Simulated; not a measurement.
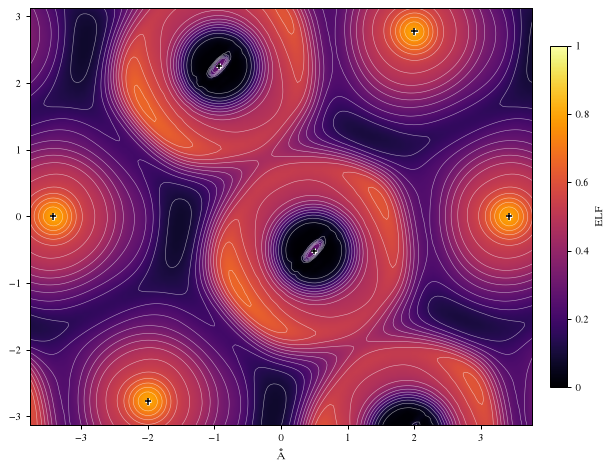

The electron localisation function on a plane through atoms (crosses mark nuclei in the plane).

These are results of an electronic-structure code, DFT PBEsol, scalar-relativistic, plane waves, PAW, not measurements.

Candidates:
A. Sn, a = 4.73 Å, b = 4.73 Å, c = 6.49 Å, α = 90.00°, β = 90.00°, γ = 90.00°. Space group I4₁/amd; changed on purpose from its base cell (strain +0.030 along x and y, +0.000 along z, atoms carried along).
B. TaN, a = 4.14 Å, b = 4.36 Å, c = 4.58 Å, α = 90.00°, β = 90.00°, γ = 90.00°. Space group Fmmm; changed on purpose from its base cell (strain -0.0500 x Voigt [1, -1, 0, 0, 0, 0], atoms carried along); computed pressure about 12 GPa in this cell.
C. HgTe, a = 6.84 Å, b = 6.09 Å, c = 3.12 Å, α = 90.00°, β = 117.11°, γ = 90.00°. Space group Cm; a structure from a database of computed crystals, not necessarily the ambient phase; changed on purpose from its base cell (atom 2 (Te) moved by (-0.200, +0.100) A along y and z); computed pressure about −3 GPa in this cell.

> Which candidate gave the map?

Candidate C: HgTe on the (010) plane of the conventional cell, which holds Hg and Te. Hg–Te (2.98 Å): the ELF is about 0.35 at the midpoint and 0.25 at its lowest between the atoms (no shared electron pair shows on this line). Te–Te (3.12 Å): the ELF peaks at about 0.55 in the valence shell of Te, 1.2 Å from its nucleus, and is about 0.45 at the midpoint.

Run times: 3 timed runs behind this (PBEsol single point; inputs of 2 atoms) needed 9.6 s to 2.3 min of wall time each, on one thread of Intel Xeon Platinum 8488C (Sapphire Rapids). Launch command: `dft run input.yaml --threads 1 --pin off --max-ram 2560MiB --backend cpu --events-out ev --progress --plain --runs-dir out`. The hosts were shared, and the program was a development build.
